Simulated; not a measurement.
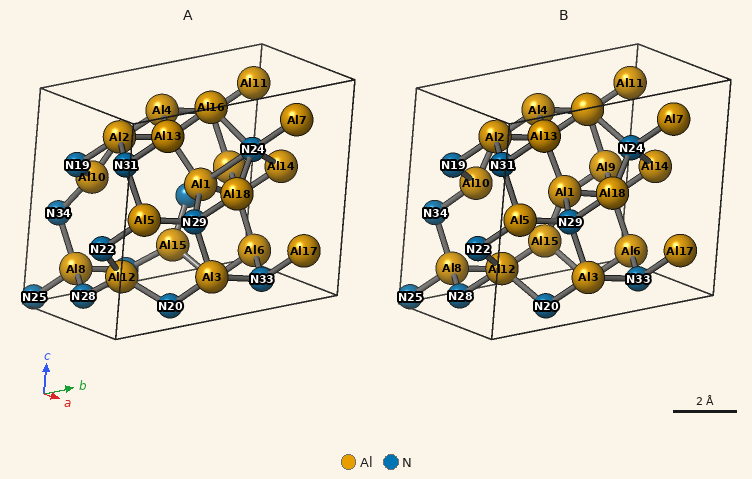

Two geometries of a defect cell of composition Al₁₈N₁₇ (cell charge +3), drawn at one scale. One is the start of a relaxation, the other its converged end. The picture is a ball-and-stick view of the cell of the calculation (origin shifted), seen slightly off an axis.

Method: DFT PBEsol, scalar-relativistic, plane waves, PAW. (plane-wave cutoff 420 eV; k-point mesh 2 × 2 × 2; occupations gaussian; smearing width 0.02 eV; mesh shifted by (0.5, 0.5, 0.5); collinear spin; atoms relaxed in a fixed cell; force threshold 0.03 eV/Å; at most 40 steps)

> Which geometry has the lower energy?

Structure A is the relaxed one. The atom that moves furthest is an Al atom (0.53 Å along [1 1 1]). Largest moves by element: Al 0.53 Å, N 0.12 Å. The cell stays as it was. Near-neighbour distances that change, for instance: Al–N 2.976 → 2.332 Å, Al–N 1.894 → 1.808 Å, Al–N 1.912 → 1.989 Å, Al–N 1.871 → 1.809 Å. New near contacts form, among them: Al–N (2.98 → 2.33 Å). Bond angles that change, for instance: Al–N–Al 104.9° → 90.6°, Al–N–Al 109.9° → 99.3°, Al–N–Al 109.4° → 99.3°. The energy falls by 1.970 eV per cell of the calculation in 6 geometry steps. The largest force component goes from 2 to 0.023 eV/Å. The program noted that the starting moments weren't kept.

Limits of the set-up: the periodic images lie only 7.3 Å apart, so the values are limited by the cell's size; the cell is charged, on a uniform background, and energies carry no finite-size correction.

The PBEsol relaxation behind this (35 atoms in its input) took 62 s on 8 threads of Arm Neoverse V1, with a peak memory of 1.6 GiB. Command: `dft run input.yaml --threads 8 --pin off --max-ram 16384MiB --backend cpu --events-out ev --progress --plain --runs-dir out`. The host was shared, and the program was a development build.
